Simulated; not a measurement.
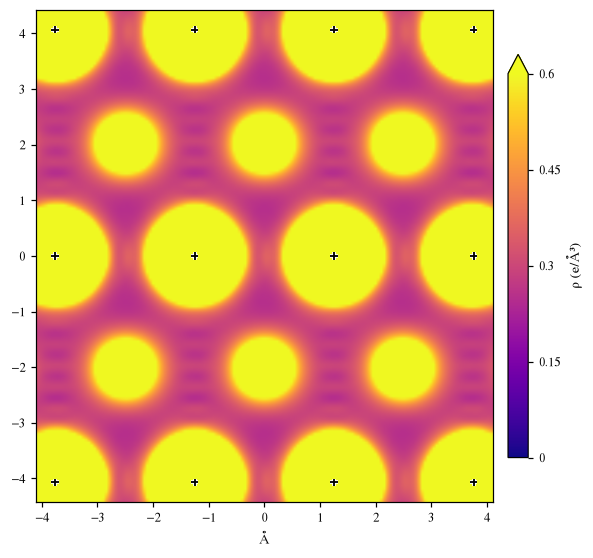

The valence electron density on a plane through atoms (crosses mark nuclei in the plane).

Computed with an electronic-structure code, DFT, LDA, PAW with the program's default frozen-core files, scalar-relativistic.

Candidates:
A. InRh, a = 3.20 Å, b = 3.20 Å, c = 3.20 Å, α = 90.00°, β = 90.00°, γ = 90.00°. Space group Pm-3m; spin-polarised.
B. Co, a = 2.51 Å, b = 2.51 Å, c = 4.07 Å, α = 90.00°, β = 90.00°, γ = 120.00°. Space group P6₃/mmc; computed pressure about −22 GPa in this cell; spin-polarised.
C. Ni, a = 3.52 Å, b = 3.52 Å, c = 3.52 Å, α = 90.00°, β = 90.00°, γ = 90.00°. Space group Fm-3m; with non-collinear spins.

Which system is this?

Candidate B: Co on the (010) plane of the conventional cell, which holds Co. Co–Co (2.51 Å): ρ at the midpoint is about 0.35 e/Å³.

Cost: 3 timed runs behind this (inputs of 2 to 4 atoms) took 4.5 to 53 s of wall time each, on 1 to 2 threads of Arm Neoverse V1. The hosts were shared with other jobs. The program was a development build.
